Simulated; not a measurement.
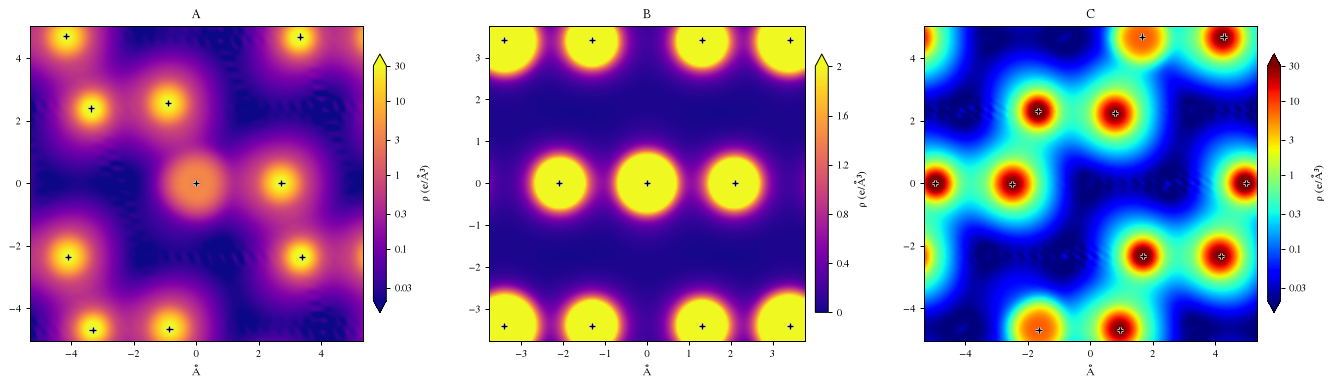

The valence pseudo-density of 3 systems, each on a plane through atoms (crosses mark nuclei in the plane).

Computed with DFT PBE, scalar-relativistic, plane waves, PAW.

System 1: ScGa$_{15}$As$_{16}$ (cell with a defect), the (011̄) plane of the calculation cell. 

```
Sc Ga As
1.0
    -5.74598   -5.74598    5.74598
     5.74598    5.74598    5.74598
    -5.74598    5.74598   -5.74598
Sc Ga As
1 15 16
Direct
  0.25000 0.50000 0.25000
  0.50306 0.50000 0.99871
  0.25000 0.75306 0.99871
  0.75000 0.50000 0.75000
  0.50129 0.75129 0.75436
  0.25000 0.00000 0.75000
  0.99871 0.50000 0.50306
  0.75436 0.75129 0.50129
  0.50129 0.00436 0.50129
  0.25000 0.24871 0.50306
  0.99871 0.75306 0.25000
  0.75000 0.00000 0.25000
  0.50306 0.24871 0.25000
  0.99694 0.99564 0.99694
  0.74564 0.24694 0.99694
  0.99694 0.24694 0.74564
  0.98861 0.23861 0.98861
  0.25000 0.24914 0.75171
  0.99914 0.50000 0.75171
  0.50086 0.25257 0.50086
  0.25000 0.50000 0.51139
  0.00257 0.75086 0.50086
  0.75171 0.24914 0.25000
  0.51139 0.50000 0.25000
  0.25000 0.76139 0.25000
  0.99914 0.00171 0.25000
  0.75171 0.50000 0.99914
  0.50086 0.75086 0.00257
  0.25000 0.00171 0.99914
  0.74829 0.74743 0.74829
  0.49743 0.99829 0.74829
  0.74829 0.99829 0.49743
```

System 2: ZrSn$_{7}$O$_{16}$ (cell with a defect), the (001) plane of the calculation cell. 

System 3: YGa$_{15}$As$_{16}$ (cell with a defect), the (100) plane of the calculation cell. 

```
Y Ga As
1.0
    -5.74598   -5.74598    5.74598
     5.74598    5.74598    5.74598
    -5.74598    5.74598   -5.74598
Y Ga As
1 15 16
Direct
  0.25000 0.50000 0.25000
  0.50477 0.50000 0.99716
  0.25000 0.75477 0.99716
  0.75000 0.50000 0.75000
  0.50284 0.75284 0.75760
  0.25000 0.00000 0.75000
  0.99716 0.50000 0.50477
  0.75760 0.75284 0.50284
  0.50284 0.00760 0.50284
  0.25000 0.24716 0.50477
  0.99716 0.75477 0.25000
  0.75000 0.00000 0.25000
  0.50477 0.24716 0.25000
  0.99523 0.99240 0.99523
  0.74240 0.24523 0.99523
  0.99523 0.24523 0.74240
  0.97604 0.22604 0.97604
  0.25000 0.24839 0.75279
  0.99839 0.50000 0.75279
  0.50161 0.25441 0.50161
  0.25000 0.50000 0.52396
  0.00441 0.75161 0.50161
  0.75279 0.24839 0.25000
  0.52396 0.50000 0.25000
  0.25000 0.77396 0.25000
  0.99839 0.00279 0.25000
  0.75279 0.50000 0.99839
  0.50161 0.75161 0.00441
  0.25000 0.00279 0.99839
  0.74721 0.74559 0.74721
  0.49559 0.99721 0.74721
  0.74721 0.99721 0.49559
```

Question: Which map belongs to which system?

Answer: Panel A is system 3, YGa$_{15}$As$_{16}$: the plane holds Y, Ga and As. Ga–As (2.46 Å): ρ at the midpoint is about 0.46 e/Å³. Panel B is system 2, ZrSn$_{7}$O$_{16}$: the plane holds Zr, Sn and O. Sn–O (2.10 Å): ρ at the midpoint is about 0.61 e/Å³. Panel C is system 1, ScGa$_{15}$As$_{16}$: the plane holds Sc, Ga and As. Ga–As (2.47 Å): ρ at the midpoint is about 0.49 e/Å³, with its minimum of 0.43 e/Å³ about 1.1 Å from Ga.

Run times: 3 timed runs behind this (PBE relaxation; inputs of 24 to 32 atoms) took 9.7 to 99 s of wall time each, on 8 threads of Arm Neoverse V1 or Arm Neoverse V2. Launch command: `dft run input.yaml --threads 8 --pin off --max-ram 16384MiB --backend cpu --events-out ev --progress --plain --runs-dir out`. The hosts were shared, so the times are rough. The program was a development build.
